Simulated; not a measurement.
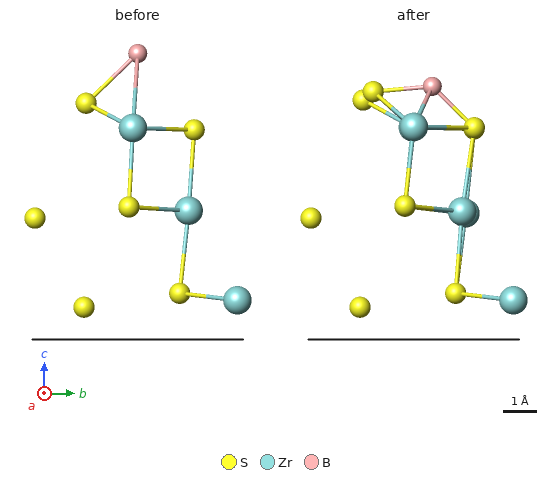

The structure of a slab of composition Zr6BS12 (cut from the P-3m1 phase) before (left) and after (right) a constrained relaxation, at one scale.

Style: ball-and-stick. Shown: the cell of the calculation, outlined in the plane, without the vacuum (origin shifted), along the a axis.

Case: B put at a hollow S-S-Zr site. The slab is the (0 1 1) face of ZrS2 with B on it. 8 atoms are held fixed.

Level of theory: DFT PBE+D3(BJ), scalar-relativistic, plane waves, PAW.

The input:
```yaml
crystal:
  lattice:
    - [7.2700394062, 0.0, 0.0]
    - [-1.8175098515, 6.5314501774, 0.0]
    - [0.0, 0.0, 24.9472527378]
  atoms:
    - { symbol: S, position: [0.5102705211, 0.0410820845, 0.3407188795] }
    - { symbol: S, position: [0.0102705211, 0.0410820845, 0.3407188795] }
    - { symbol: Zr, position: [0.1919241501, 0.7676966006, 0.3493525103] }
    - { symbol: Zr, position: [0.6919241501, 0.7676966006, 0.3493525103] }
    - { symbol: S, position: [0.3735777792, 0.4943111166, 0.3579861411] }
    - { symbol: S, position: [0.8735777792, 0.4943111166, 0.3579861411] }
    - { symbol: S, position: [0.7021946713, 0.8087786851, 0.4512817951] }
    - { symbol: S, position: [0.2021946713, 0.8087786851, 0.4512817951] }
    - { symbol: Zr, position: [0.3842249949, 0.5369118274, 0.4604776881] }
    - { symbol: Zr, position: [0.8842249949, 0.5369118274, 0.4604776881] }
    - { symbol: S, position: [0.5634008709, 0.2536314438, 0.4650769225] }
    - { symbol: S, position: [0.0634008709, 0.2536314438, 0.4650769225] }
    - { symbol: S, position: [0.8907262992, 0.5629137226, 0.5607261764] }
    - { symbol: S, position: [0.3907262992, 0.5629137226, 0.5607261764] }
    - { symbol: Zr, position: [0.5681765858, 0.2727346359, 0.5630948049] }
    - { symbol: Zr, position: [0.0681765858, 0.2727346359, 0.5630948049] }
    - { symbol: S, position: [0.7627969302, 0.0512119661, 0.5937151023] }
    - { symbol: S, position: [0.2627969302, 0.0512119661, 0.5937151023] }
    - { symbol: B, position: [0.2405666051, 0.2956201082, 0.6554453463], spin: 1.0 }
basis:
  ecutwfc: 420
kpoints:
  mp_grid: { grid: [4, 4, 1] }
hamiltonian:
  xc: pbe
  dispersion: d3bj
scf:
  occupations: { method: gaussian, width: 0.05 }
output:
  forces: true
  eigenvalues: true
  populations: true
  write_density: true
  write_potential: true
  elf: true
  volumetric_format: npy
magnetization:
  spin_polarized: true
relax:
  adjacent_minimum: "off"
  f_tol: 0.03
  max_steps: 70
  constraints: [{ sites: [0, 1, 2, 3, 4, 5, 6, 7] }]
efield:
  axis: 3
  dipole_correction: true
  ramp_width: 0.04
```

Command:
```bash
dft run input.yaml --threads 4 --pin off --max-ram 10240MiB --backend cpu --events-out ev --progress --plain --runs-dir out
```

**What changed between the two?**

Over 12 accepted moves (13 points after the start) the energy falls by 1.742 eV per cell of the calculation. The largest force component left free by the constraints goes from 1.3 to 0.02 eV/Å. The line search rejected the trial step at point 11 of the run, counted from 0. The largest move is that of B19, 1.31 Å at 39° to the normal (−c side). By element the largest moves are B 1.31 Å, S 0.50 Å, Zr 0.21 Å. The cell stays as it was. Near-neighbour distances that change, for instance: S14–B19 3.000 → 1.825 Å, Zr15–B19 3.347 → 2.407 Å, S18–B19 2.299 → 1.834 Å, Zr15–Zr16 3.635 → 3.342 Å. New near contacts form, among them: S14–B19 (3.00 → 1.82 Å). Among the angles between lasting bonds that change: S12–Zr16–B19 152.3° → 120.4°, S17–Zr16–B19 95.9° → 122.5°, Zr15–S18–B19 89.7° → 63.7°.

Limits of the set-up: the periodic images lie only 6.8 Å apart, so the values are limited by the cell's size.

Time and hardware: the PBE+D3(BJ) relaxation behind this (19 atoms in its input) took 13 min of wall time on 4 threads of Intel Xeon 6975P-C (Granite Rapids), with a peak memory of 3.6 GiB. The host was shared with other jobs. The program was a development build.
